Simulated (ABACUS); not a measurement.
## Geometry relaxation of Os (part 1 of 2)

The run: geometry relaxation of Os (P6₃/mmc, 2 atoms in the cell). Method and program: Kohn-Sham DFT of a periodic cell, revPBE, PseudoDojo NC SR 0.4.1 PBE standard, no spin polarisation (ABACUS 3.10.1).

The structure derives from an entry of the Crystallography Open Database.

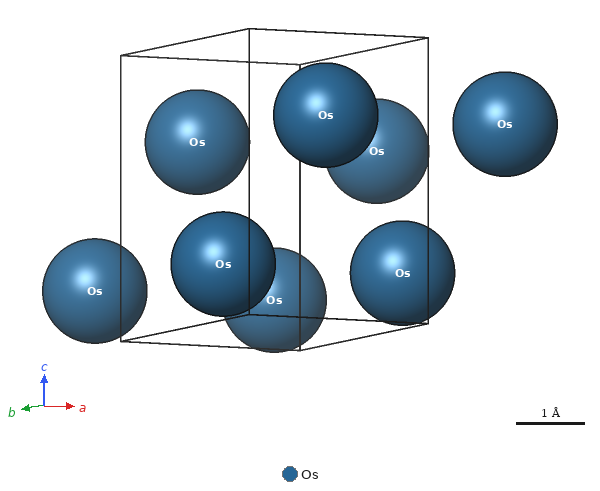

*The starting structure (spheres-only view of the cell of the calculation, repeated 2 × 2 × 1, seen at an oblique angle).*

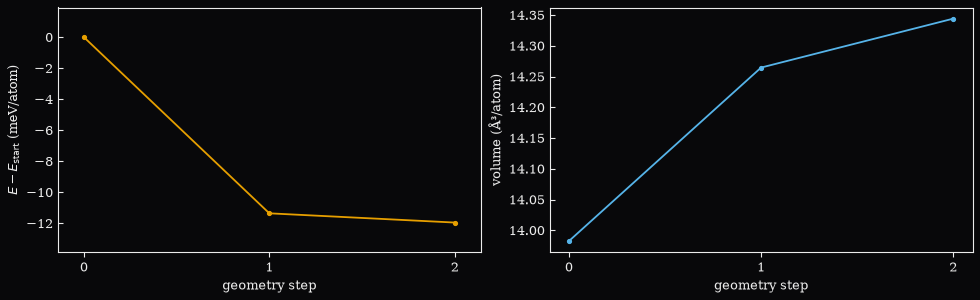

*Progress of the relaxation, step by step (steps are counted from 0).*

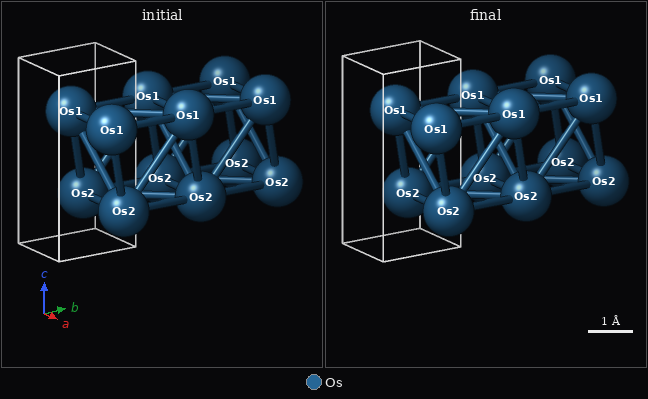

*Before (left) and after (right) the relaxation, at one scale (ball-and-stick view of the cell of the calculation, repeated 2 × 3 × 1, seen slightly off an axis).*

Over 2 geometry steps the energy falls by 12.0 meV per atom. All forces vanish by symmetry, so only the cell relaxes. The pressure goes from 10.68 to 0.08 GPa. The atoms keep their places relative to the cell (all moves are under 0.005 Å). The volume changes by +2.6 %, with a = b 2.734 → 2.757 Å (+0.8 %), c 4.320 → 4.359 Å (+0.9 %). Among the contacts that change: Os1–Os2 2.675 → 2.699 Å, Os1–Os1 2.734 → 2.757 Å. The space group stays P6_3/mmc (No. 194). (Atoms are counted from 1 in the order of the input.)

The input and output of the run follow.

The input
```python
"""Relaxation by an ASE optimiser with ABACUS as a small file-based calculator."""
import re
import subprocess
import numpy as np
from ase.calculators.calculator import Calculator, all_changes
from ase.filters import FrechetCellFilter
from ase.io import read
from ase.optimize import BFGS
from ase.stress import full_3x3_to_voigt_6_stress
from ase.units import Bohr, GPa

atoms = read("Os.cif")
atoms = atoms[(-atoms.numbers).argsort(kind="stable")]  # ABACUS lists atoms element by element
pseudo = {'Os': 'Os.upf'}
orbital = {}
magmoms = None
kmesh = [9, 9, 5]
params = {
    'suffix': 'Os',
    'calculation': 'scf',
    'basis_type': 'pw',
    'pseudo_dir': './',
    'symmetry': 1,
    'dft_functional': 'revpbe',
    'ecutwfc': 74,
    'pseudo_rcut': 10,
    'nspin': 1,
    'nbands': 20,
    'ks_solver': 'dav',
    'smearing_method': 'fd',
    'smearing_sigma': 0.00367493,
    'scf_thr': 1e-08,
    'scf_nmax': 100,
    'mixing_type': 'broyden',
    'mixing_beta': 0.7,
    'cal_force': 1,
    'cal_stress': 1,
    'kpar': 4,
}


def write_input(atoms):
    symbols = atoms.get_chemical_symbols()
    elements = list(dict.fromkeys(symbols))
    lines = ["ATOMIC_SPECIES"] + [f"{e} {atoms.get_masses()[symbols.index(e)]:.4f} {pseudo[e]}" for e in elements]
    if orbital:
        lines += ["", "NUMERICAL_ORBITAL"] + [orbital[e] for e in elements]
    lines += ["", "LATTICE_CONSTANT", f"{1 / Bohr:.10f}", "", "LATTICE_VECTORS"]
    lines += [" ".join(f"{x:.10f}" for x in v) for v in atoms.cell]
    lines += ["", "ATOMIC_POSITIONS", "Direct"]
    for e in elements:
        lines += ["", e, "0.0", str(symbols.count(e))]
        for i, p in enumerate(atoms.get_scaled_positions(wrap=False)):
            if symbols[i] == e:
                mag = "" if magmoms is None else " mag " + " ".join(str(x) for x in (magmoms[i] if isinstance(magmoms[i], list) else [magmoms[i]]))
                lines.append(" ".join(f"{x:.10f}" for x in p) + " 1 1 1" + mag)
    open("STRU", "w").write("\n".join(lines) + "\n")
    open("KPT", "w").write("K_POINTS\n0\nGamma\n%d %d %d 0 0 0\n" % tuple(kmesh))
    open("INPUT", "w").write("INPUT_PARAMETERS\n" + "".join(f"{k:<20s}{v}\n" for k, v in params.items()))


class Abacus(Calculator):
    implemented_properties = ["energy", "free_energy", "forces", "stress"]

    def calculate(self, atoms=None, properties=("energy",), system_changes=all_changes):
        super().calculate(atoms, properties, system_changes)
        write_input(self.atoms)
        subprocess.run(['mpirun', '-np', '4', 'abacus'], check=True)
        log = open("OUT.Os/running_scf.log").read()
        if "charge density convergence is achieved" not in log:
            raise RuntimeError("SCF not converged")
        rows = lambda title, n: np.array([l.split()[-3:] for l in log.split(title)[-1].split("\n")[2:2 + n]], float)
        energy = float(re.findall(r"FINAL_ETOT_IS (\S+)", log)[-1])
        stress = -rows("TOTAL-STRESS", 3) / 10 * GPa  # ABACUS prints kbar, compression positive
        self.results = dict(energy=energy, free_energy=energy, forces=rows("TOTAL-FORCE", len(self.atoms)), stress=full_3x3_to_voigt_6_stress(stress))


atoms.calc = Abacus()
opt = BFGS(FrechetCellFilter(atoms), logfile="opt.log", trajectory="relax.traj")
print("optimiser converged:", opt.run(fmax=0.03, steps=60))
```

File Os.cif
```
data_Os
_cell_length_a 2.73410000
_cell_length_b 2.73410000
_cell_length_c 4.31970000
_cell_angle_alpha 90.00000000
_cell_angle_beta 90.00000000
_cell_angle_gamma 120.00000000
_space_group_name_H-M_alt 'P1'
_space_group_name_Hall 'P 1'
_space_group_IT_number 1
loop_
_space_group_symop_operation_xyz
'x,y,z'
loop_
_atom_site_label
_atom_site_type_symbol
_atom_site_symmetry_multiplicity
_atom_site_Wyckoff_symbol
_atom_site_fract_x
_atom_site_fract_y
_atom_site_fract_z
_atom_site_occupancy
Os1 Os 1 a 0.6666666667 0.3333333333 0.7500000000 1
Os2 Os 1 a 0.3333333333 0.6666666667 0.2500000000 1
```

File INPUT
```
INPUT_PARAMETERS
suffix              Os
calculation         scf
basis_type          pw
pseudo_dir          ./
symmetry            1
dft_functional      revpbe
ecutwfc             74
pseudo_rcut         10
nspin               1
nbands              20
ks_solver           dav
smearing_method     fd
smearing_sigma      0.00367493
scf_thr             1e-08
scf_nmax            100
mixing_type         broyden
mixing_beta         0.7
cal_force           1
cal_stress          1
kpar                4
```

File STRU
```
ATOMIC_SPECIES
Os 190.2300 Os.upf

LATTICE_CONSTANT
1.8897261258

LATTICE_VECTORS
2.7566485176 -0.0000000000 0.0000000000
-1.3783242588 2.3873276456 0.0000000000
-0.0000000000 0.0000000000 4.3592533099

ATOMIC_POSITIONS
Direct

Os
0.0
2
0.6666666667 0.3333333333 0.7500000000 1 1 1
0.3333333333 0.6666666667 0.2500000000 1 1 1
```

File KPT
```
K_POINTS
0
Gamma
9 9 5 0 0 0
```

Launched with:
```bash
OMP_NUM_THREADS=1 python run_abacus.py > log
```

Log
```
ABACUS v3.10.1

               Atomic-orbital Based Ab-initio Computation at UStc

 ------------------------------------------------------------------------------------

 READING GENERAL INFORMATION
                           global_out_dir = OUT.Os/
                           global_in_card = INPUT
                               pseudo_dir = ./
                              orbital_dir =
                                    DSIZE = 4
                                    GSIZE = 1

 READING UNITCELL INFORMATION
                                    ntype = 1
                  lattice constant (Bohr) = 1.88973
              lattice constant (Angstrom) = 1

 READING ATOM TYPE 1
                               atom label = Os
                      L=0, number of zeta = 1
                      L=1, number of zeta = 1
                      L=2, number of zeta = 1
             number of atom for this type = 2

                        TOTAL ATOM NUMBER = 2
DIRECT COORDINATES
    atom                   x                   y                   z     mag                  vx                  vy                  vz
taud_Os1            0.6666666667        0.3333333333        0.7500000000  0.0000        0.0000000000        0.0000000000        0.0000000000
taud_Os2            0.3333333333        0.6666666667        0.2500000000  0.0000        0.0000000000        0.0000000000        0.0000000000

                          Volume (Bohr^3) = 193.599
                             Volume (A^3) = 28.6883

 Lattice vectors: (Cartesian coordinate: in unit of a_0)
             +2.75665                  -0                  +0
             -1.37832            +2.38733                  +0
                   -0                  +0            +4.35925
 Reciprocal vectors: (Cartesian coordinate: in unit of 2 pi/a_0)
            +0.362759           +0.209439                  +0
                   +0           +0.418878                  -0
                   -0                  -0           +0.229397
 The esolver type has been set to : ksdft_pw

                PAO radial cut off (Bohr) = 10

 Read in pseudopotential file is Os.upf
                     pseudopotential type = NC
          exchange-correlation functional = PBE
                 nonlocal core correction = 1
                        valence electrons = 16
                                     lmax = 3
                           number of zeta = 4
                     number of projectors = 8
                           L of projector = 0
                           L of projector = 0
                           L of projector = 1
                           L of projector = 1
                           L of projector = 2
                           L of projector = 2
                           L of projector = 3
                           L of projector = 3
 XC functional updated to : revpbe
          exchange-correlation functional = REVPBE
     initial pseudo atomic orbital number = 20

 SETUP THE ELECTRONS NUMBER
            electron number of element Os = 16
      total electron number of element Os = 32
            AUTOSET number of electrons:  = 32
                           occupied bands = 16
                                   NBANDS = 20
                                   NLOCAL = 18

%%%%%%%%%%%%%%%%%%%%%%%%%%%%%%%%%%%%%%%%%%%%%%%%%%%%%%%%%%%%%%%%%%%%%%%%%%%%%%%%%%%%%%%%%%%%%%%%%%%%%%%%%%
 Warning: the number of valence electrons in pseudopotential > 8 for Os: [Xe] 4f14 5d6 6s2
 Pseudopotentials with additional electrons can yield (more) accurate outcomes, but may be less efficient.
 If you're confident that your chosen pseudopotential is appropriate, you can safely ignore this warning.
%%%%%%%%%%%%%%%%%%%%%%%%%%%%%%%%%%%%%%%%%%%%%%%%%%%%%%%%%%%%%%%%%%%%%%%%%%%%%%%%%%%%%%%%%%%%%%%%%%%%%%%%%%

 SETUP THE PLANE WAVE BASIS
 energy cutoff for charge/potential (unit:Ry) = 296
            fft grid for charge/potential = [ 30, 30, 45 ]
                        fft grid division = [ 1, 1, 1 ]
        big fft grid for charge/potential = [ 30, 30, 45 ]
                                     nbxx = 40500
                                     nrxx = 40500

 SETUP PLANE WAVES FOR CHARGE/POTENTIAL
                    number of plane waves = 16707
                         number of sticks = 559

 PARALLEL PW FOR CHARGE/POTENTIAL
     PROC   COLUMNS(POT)             PW
        1            559          16707
 --------------- sum -------------------
        1            559          16707
                            number of |g| = 860
                                  max |g| = 26.7048
                                  min |g| = 0

----------- Double Check Mixing Parameters Begin ------------
mixing_type: broyden
mixing_beta: 0.7
mixing_gg0: 1
mixing_gg0_min: 0.1
mixing_ndim: 8
----------- Double Check Mixing Parameters End ------------

 LATTICE VECTORS: (CARTESIAN COORDINATE: IN UNIT OF A0)
             +2.75665                  -0                  +0
             -1.37832            +2.38733                  +0
                   -0                  +0            +4.35925
                       right hand lattice = 1
                                   NORM_A = 2.75665
                                   NORM_B = 2.75665
                                   NORM_C = 4.35925
                           ALPHA (DEGREE) = 90
                           BETA  (DEGREE) = 90
                           GAMMA (DEGREE) = 120

 The lattice vectors have been changed (STRU_SIMPLE.cif)

(for optimal symmetric configuration:)
                             BRAVAIS TYPE = 4
                     BRAVAIS LATTICE NAME = 04. Hexagonal cell
                                    ibrav = 4
                                    IBRAV = 4
                                  BRAVAIS = HEXAGONAL CELL
                       LATTICE CONSTANT A = 2.75665
                                C/A RATIO = 1.58136
Original cell was already a primitive cell.
                        ROTATION MATRICES = 24
              PURE POINT GROUP OPERATIONS = 12
                   SPACE GROUP OPERATIONS = 24
                                       C2 = 3
                                       C3 = 2
                                       C4 = 0
                                       C6 = 0
                                       S1 = 3
                                       S3 = 0
                                       S4 = 0
                                       S6 = 2
                              POINT GROUP = D_3d
                                       C2 = 7
                                       C3 = 2
                                       C4 = 0
                                       C6 = 2
                                       S1 = 7
                                       S3 = 2
                                       S4 = 0
                                       S6 = 2
               POINT GROUP IN SPACE GROUP = D_6h
```
